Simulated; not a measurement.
# HgTe: band-structure calculation (part 2 of 2)

HgTe (6 atoms in the cell); DFT, PBE0, plane waves, PAW, no spin polarisation; cutoff 420 eV, 6×6×2 k-mesh, fixed occupations. The structure derives from a Materials Project entry. The geometry comes from this level: r2scan-rvv10.

Output, continued:
```
  k-point 2: bands = ["-110.5816", "-110.5816", "-110.5816", "-57.8477", "-57.8477", "-57.8476", "-57.7460", "-57.7460", "-57.7458", "-57.7397", "-57.7396", "-57.7395", "-29.9698", "-29.9697", "-29.9686", "-29.9628", "-29.9627", "-29.9625", "-29.8796", "-29.8795", "-29.8795", "-29.8352", "-29.8349", "-29.8349", "-29.8268", "-29.8267", "-29.8263", "-3.9534", "-3.0815", "-3.0356", "0.6055", "0.6193", "0.8447", "0.9023", "0.9861", "0.9983", "1.0874", "1.1019", "1.1183", "1.1987", "1.2333", "1.2802", "1.3175", "1.3366", "1.3487", "4.0759", "4.2787", "6.0005", "6.8443", "7.6927", "7.8613", "8.0258", "8.5911", "9.0009", "11.6067", "12.5309", "12.9770", "13.5273", "14.2142"]
  k-point 13: bands = ["-110.5816", "-110.5816", "-110.5816", "-57.8476", "-57.8474", "-57.8474", "-57.7459", "-57.7458", "-57.7458", "-57.7395", "-57.7395", "-57.7395", "-29.9705", "-29.9686", "-29.9686", "-29.9627", "-29.9627", "-29.9622", "-29.8793", "-29.8793", "-29.8793", "-29.8350", "-29.8348", "-29.8348", "-29.8268", "-29.8268", "-29.8259", "-3.1081", "-3.1081", "-2.8436", "0.4240", "0.9634", "0.9634", "0.9903", "1.0772", "1.0772", "1.0786", "1.1494", "1.1494", "1.3170", "1.3356", "1.3356", "1.4199", "1.6103", "1.6103", "3.5340", "4.0490", "4.0490", "6.1328", "6.1328", "6.4507", "6.4507", "6.8898", "8.2433", "12.1561", "12.7724", "12.7724", "14.4064", "14.6393"]
```

File rho_z.tsv:
```
# z_ang	rho[e/angstrom^3]
# format = dft-planar-average/11
# lattice	4.563041644	-0.000000000	0.000000000
# lattice	-2.281520822	3.951709982	0.000000000
# lattice	0.000000000	0.000000000	10.291442006
# sites	6
# site	80	0.757494376	1.312018745	0.000000000
# site	80	-1.524026446	2.639691237	6.860961337
# site	80	3.048052893	-0.000000000	3.430480669
# site	52	1.074353654	1.860835114	5.145721003
# site	52	-1.207167168	2.090874869	1.715240334
# site	52	2.414334337	-0.000000000	8.576201672
0.000000	1.044440e0
0.142937	9.872755e-1
0.285873	8.374199e-1
0.428810	6.449218e-1
0.571747	4.626871e-1
0.714683	3.293712e-1
0.857620	2.616283e-1
1.000557	2.606350e-1
1.143494	3.305363e-1
1.286430	4.714925e-1
1.429367	6.491063e-1
1.572304	7.981837e-1
1.715240	8.565639e-1
1.858177	7.981837e-1
2.001114	6.491063e-1
2.144050	4.714925e-1
2.286987	3.305363e-1
2.429924	2.606350e-1
2.572861	2.616283e-1
2.715797	3.293712e-1
2.858734	4.626871e-1
3.001671	6.449218e-1
3.144607	8.374199e-1
3.287544	9.872755e-1
3.430481	1.044440e0
3.573417	9.872755e-1
3.716354	8.374199e-1
3.859291	6.449218e-1
4.002227	4.626871e-1
4.145164	3.293712e-1
4.288101	2.616283e-1
4.431038	2.606350e-1
4.573974	3.305363e-1
4.716911	4.714925e-1
4.859848	6.491063e-1
5.002784	7.981837e-1
5.145721	8.565639e-1
5.288658	7.981837e-1
5.431594	6.491063e-1
5.574531	4.714925e-1
5.717468	3.305363e-1
5.860404	2.606350e-1
6.003341	2.616283e-1
6.146278	3.293712e-1
6.289215	4.626871e-1
6.432151	6.449218e-1
6.575088	8.374199e-1
6.718025	9.872755e-1
6.860961	1.044440e0
7.003898	9.872755e-1
7.146835	8.374199e-1
7.289771	6.449218e-1
7.432708	4.626871e-1
7.575645	3.293712e-1
7.718582	2.616283e-1
7.861518	2.606350e-1
8.004455	3.305363e-1
8.147392	4.714925e-1
8.290328	6.491063e-1
8.433265	7.981837e-1
8.576202	8.565639e-1
8.719138	7.981837e-1
8.862075	6.491063e-1
9.005012	4.714925e-1
9.147948	3.305363e-1
9.290885	2.606350e-1
9.433822	2.616283e-1
9.576759	3.293712e-1
9.719695	4.626871e-1
9.862632	6.449218e-1
10.005569	8.374199e-1
10.148505	9.872755e-1
```

File v_z.tsv:
```
# z_ang	v_es[eV]	v_tot[eV]
# format = dft-planar-average/11
# xc	pbe0
# density_cutoff_ev	1680
# datasets	Hg=:simpson_from_first_knot:soft:fock:shift=0	Te=:simpson_from_first_knot:soft:fock:shift=0
# lattice	4.563041644	-0.000000000	0.000000000
# lattice	-2.281520822	3.951709982	0.000000000
# lattice	0.000000000	0.000000000	10.291442006
# sites	6
# site	80	0.757494376	1.312018745	0.000000000
# site	80	-1.524026446	2.639691237	6.860961337
# site	80	3.048052893	-0.000000000	3.430480669
# site	52	1.074353654	1.860835114	5.145721003
# site	52	-1.207167168	2.090874869	1.715240334
# site	52	2.414334337	-0.000000000	8.576201672
0.000000	5.071234e0	-2.838433e0
0.142937	5.188372e0	-2.687886e0
0.285873	5.552673e0	-2.227116e0
0.428810	6.163327e0	-1.473781e0
0.571747	6.956056e0	-5.188641e-1
0.714683	7.637150e0	3.141852e-1
0.857620	8.005461e0	7.972857e-1
1.000557	8.212817e0	1.041381e0
1.143494	8.578452e0	1.333410e0
1.286430	9.343483e0	1.962592e0
1.429367	1.037142e1	2.867360e0
1.572304	1.127438e1	3.695416e0
1.715240	1.163557e1	4.033962e0
1.858177	1.127438e1	3.695416e0
2.001114	1.037142e1	2.867360e0
2.144050	9.343483e0	1.962592e0
2.286987	8.578452e0	1.333410e0
2.429924	8.212817e0	1.041381e0
2.572861	8.005461e0	7.972857e-1
2.715797	7.637150e0	3.141852e-1
2.858734	6.956056e0	-5.188641e-1
3.001671	6.163327e0	-1.473781e0
3.144607	5.552673e0	-2.227116e0
3.287544	5.188372e0	-2.687886e0
3.430481	5.071234e0	-2.838433e0
3.573417	5.188372e0	-2.687886e0
3.716354	5.552673e0	-2.227116e0
3.859291	6.163327e0	-1.473781e0
4.002227	6.956056e0	-5.188641e-1
4.145164	7.637150e0	3.141852e-1
4.288101	8.005461e0	7.972857e-1
4.431038	8.212817e0	1.041381e0
4.573974	8.578452e0	1.333410e0
4.716911	9.343483e0	1.962592e0
4.859848	1.037142e1	2.867360e0
5.002784	1.127438e1	3.695416e0
5.145721	1.163557e1	4.033962e0
5.288658	1.127438e1	3.695416e0
5.431594	1.037142e1	2.867360e0
5.574531	9.343483e0	1.962592e0
5.717468	8.578452e0	1.333410e0
5.860404	8.212817e0	1.041381e0
6.003341	8.005461e0	7.972857e-1
6.146278	7.637150e0	3.141852e-1
6.289215	6.956056e0	-5.188641e-1
6.432151	6.163327e0	-1.473781e0
6.575088	5.552673e0	-2.227116e0
6.718025	5.188372e0	-2.687886e0
6.860961	5.071234e0	-2.838433e0
7.003898	5.188372e0	-2.687886e0
7.146835	5.552673e0	-2.227116e0
7.289771	6.163327e0	-1.473781e0
7.432708	6.956056e0	-5.188641e-1
7.575645	7.637150e0	3.141852e-1
7.718582	8.005461e0	7.972857e-1
7.861518	8.212817e0	1.041381e0
8.004455	8.578452e0	1.333410e0
8.147392	9.343483e0	1.962592e0
8.290328	1.037142e1	2.867360e0
8.433265	1.127438e1	3.695416e0
8.576202	1.163557e1	4.033962e0
8.719138	1.127438e1	3.695416e0
8.862075	1.037142e1	2.867360e0
9.005012	9.343483e0	1.962592e0
9.147948	8.578452e0	1.333410e0
9.290885	8.212817e0	1.041381e0
9.433822	8.005461e0	7.972857e-1
9.576759	7.637150e0	3.141852e-1
9.719695	6.956056e0	-5.188641e-1
9.862632	6.163327e0	-1.473781e0
10.005569	5.552673e0	-2.227116e0
10.148505	5.188372e0	-2.687886e0
```

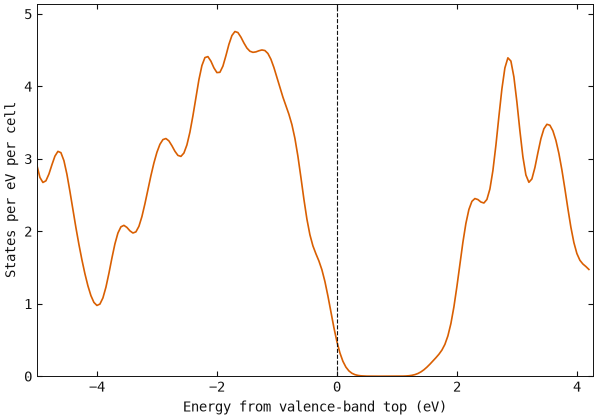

Fig. 1: Density of states (the curve is built from the levels of the k mesh with Gaussians 0.4 eV wide, which also blur the band edges), with energies from the valence-band top. There is a gap of 1.58 eV on the k-point mesh. Small ripples come from the finite k-point mesh.

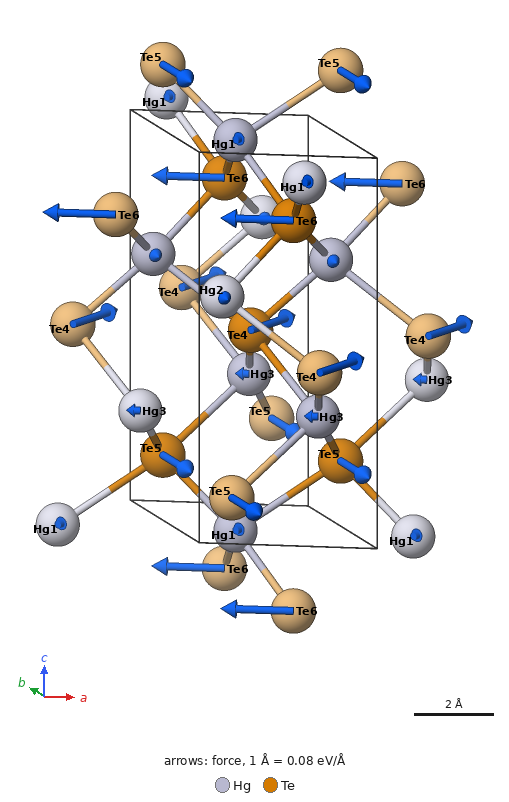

Fig. 2: Forces on the atoms as blue arrows (ball-and-stick view of the cell of the calculation, seen slightly off an axis; neighbours outside the cell are drawn fainter; atoms are numbered from 1 in the order of the input). The largest act on all 3 Te atoms (0.15 eV/Å). The geometry is not a stationary point of this energy.

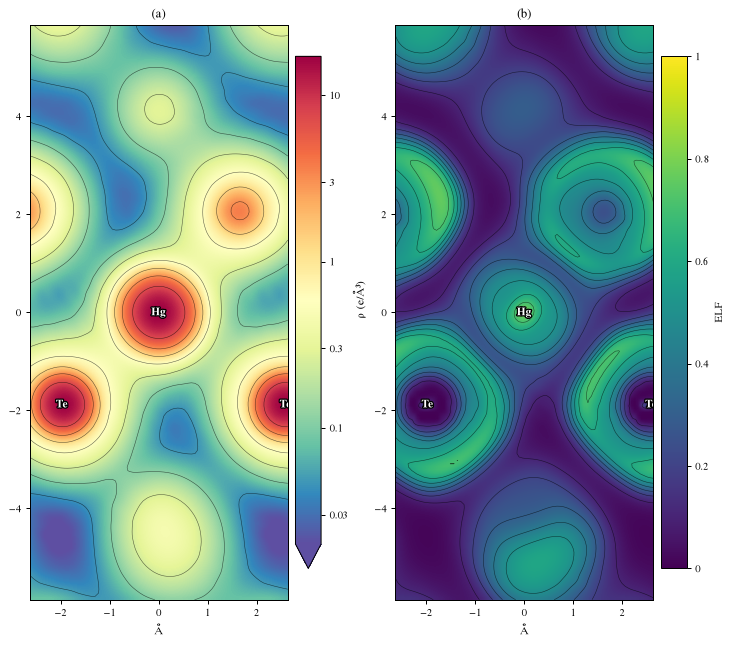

Fig. 3: (a) valence pseudo-density; (b) ELF on the (011̄) plane of the conventional cell. Atoms in the plane: Hg and Te. Hg–Te (2.72 Å): ρ is about 0.45 e/Å³ halfway; the ELF peaks at about 0.60 in the valence shell of Te, 1.2 Å from its nucleus, and drops to about 0.25 between the two atoms. Away from the nuclei the density in this plane falls to 0.02 e/Å³ at its lowest. The strong features right at Hg lie inside the PAW spheres (semicore, d or f shells) and say nothing about bonding. In a PAW calculation such maps are meaningful between the atoms, not at the nuclei.

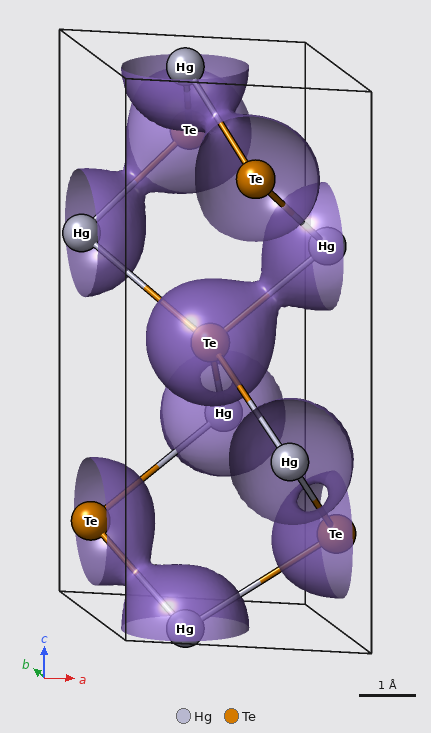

Fig. 4: Isosurface of the valence charge density (pseudo) at 0.4 e/Å³ (purple), seen slightly off an axis. Sticks mark near contacts. The outline is the cell set on symmetry axes. At this value the density is joined into chains; it holds about 85 % of the electrons treated as valence (semicore included). On the grid the lowest density along these lines, outside the cores, is 0.45 e/Å³ (Hg–Te, 2.72 Å).

The run was set up as follows.

The input:
```yaml
crystal:
  lattice:
    - [4.5630416441, 0.0, 0.0]
    - [-2.281520822, 3.9517099823, 0.0]
    - [0.0, 0.0, 10.2914420059]
  atoms:
    - { symbol: Hg, position: [0.3320129137, 0.3320129137, 0.0] }
    - { symbol: Hg, position: [0.0, 0.6679870863, 0.6666666667] }
    - { symbol: Hg, position: [0.6679870863, 0.0, 0.3333333333] }
    - { symbol: Te, position: [0.470893644, 0.470893644, 0.5] }
    - { symbol: Te, position: [0.0, 0.529106356, 0.1666666667] }
    - { symbol: Te, position: [0.529106356, 0.0, 0.8333333333] }
kpoints:
  mp_grid: { grid: [6, 6, 2] }
  band_path:
    path:
      - [0.0, 0.0, 0.0]
      - [0.5, 0.0, 0.0]
      - [0.3333333333, 0.3333333333, 0.0]
      - [0.0, 0.0, 0.5]
      - [0.5, 0.0, 0.5]
      - [0.3333333333, 0.3333333333, 0.5]
      - [0.0, 0.0, 0.05]
    npoints: 1
hamiltonian:
  xc: pbe0
scf:
  occupations: { method: fixed }
  n_extra_bands: 5
output:
  forces: true
  stress: true
  eigenvalues: true
  write_density: true
  write_potential: true
  elf: true
  volumetric_format: npy
```

Launch command:
```bash
dft run input.yaml --threads 4 --pin off --max-ram 5529MiB --backend cpu --events-out ev --progress --plain --runs-dir out
```

Results in brief:

- outcome: converged
- space group (tolerance 0.01 Å): P3₁21 (152)
- electrons treated: 108
- free energy: −62392.9405 eV
- Fermi energy: 9.199 eV
- gap on the k-point mesh: 1.58 eV
- pressure: 0.79 GPa
- largest force (length of the vector): 0.151 eV/Å
- hardware: 4 threads of Arm Neoverse V1, 24 GiB of memory available, shared host
- wall time: 4 min (CPU time 15 min)
- peak memory: 3.9 GiB

Remarks:

The program warns: the exchange loop's threshold is looser than advised for the stress; the SCF threshold is looser than advised for the printed stress. Spin–orbit coupling is left out, which matters for Hg.
